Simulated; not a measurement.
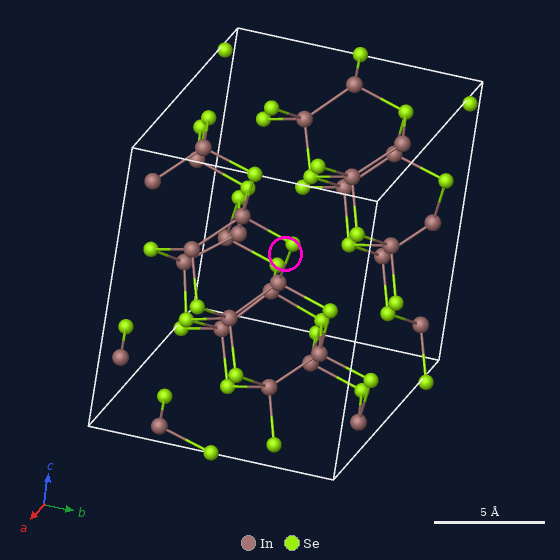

An orthographic ball-and-stick view of the structure, from a general direction. The lines enclose the supercell; boundary atoms appear with their images. The host is InSe, in a cell of 48 sites, and the cell is neutral. A ring marks the defect's site.

Question: Which defect is modelled here, and what are its neighbours?

Answer: A selenium vacancy. Around the empty site lie three In at about 2.3 Å.

The atoms were relaxed in the host's cell with DFT PBE+D3(BJ), scalar-relativistic, plane waves, PAW.

The PBE+D3(BJ) relaxation behind this (47 atoms in its input) took 7.7 min of wall time on 4 threads of Intel Xeon at 2.6 GHz (Ice Lake), with a peak memory of 7.3 GiB. The machine was shared with other jobs. The program was a development build.
